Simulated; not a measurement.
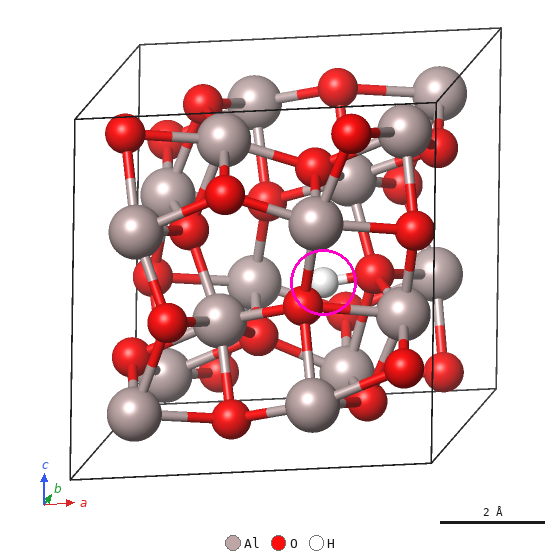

The figure gives a ball-and-stick picture of the atoms, viewed slightly off an axis. Thin lines show the supercell, with boundary atoms drawn in all their periodic places. The host is Al2O3, in a cell of 40 sites, and the cell carries a charge of +1. A ring marks the defect's site.

> Name the defect and give its surroundings.

An interstitial hydrogen atom. It is bonded to one O at about 1.0 Å. Some metal-metal contacts may not be counted.

The atoms were relaxed in the host's cell with DFT PBE, scalar-relativistic, plane waves, PAW.

Run time: the PBE relaxation behind this (41 atoms in its input) needed 59 s of wall time on 8 threads of Arm Neoverse V2, with a peak memory of 1.2 GiB. The machine was shared, and the program was a development build.
